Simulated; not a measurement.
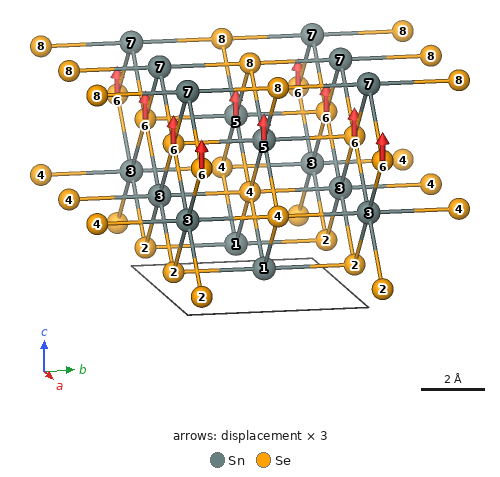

A constrained relaxation of a slab of composition SnSe (cut from the Fm-3m phase). The starting structure is drawn; red arrows show the displacements, magnified 3 times.

A ball-and-stick model of the 2 × 1 repeat of the cell, outlined in the plane, without the vacuum, seen slightly off an axis.

Case: clean slab, lower half held. The slab is the (1 1 0) face of SnSe. 4 atoms are held fixed.

Method: DFT PBEsol, scalar-relativistic, plane waves, PAW. (plane-wave cutoff 420 eV; k-point mesh 6 × 5 × 1; occupations gaussian; smearing width 0.05 eV; no spin polarisation; dipole correction; atoms relaxed in a fixed cell; force threshold 0.03 eV/Å; at most 70 steps)

**What happened in the run?**

The energy falls by 0.313 eV per cell of the calculation in 3 geometry steps. Largest force component left free by the constraints: 1.2 eV/Å at the start, 0.018 eV/Å at the end. The atom that moves furthest is Se6 (0.31 Å along the normal (+c)). By element the largest moves are Se 0.31 Å, Sn 0.29 Å. The lattice vectors keep their values. Near-neighbour distances that change, for instance: Sn3–Se6 2.973 → 3.203 Å, Se4–Sn5 2.973 → 3.184 Å, Se6–Sn7 2.973 → 2.782 Å, Sn5–Se8 2.973 → 2.787 Å. Bond angles that change, for instance: Sn7–Se6–Sn7 90.0° → 98.2°, Sn3–Se6–Sn7 180.0° → 171.9°, Sn3–Se6–Sn3 90.0° → 82.0°. The run took 31 s on 4 threads of Intel(R) Xeon(R) 6975P-C (Granite Rapids), with other jobs on the host, peak memory 1.4 GiB.
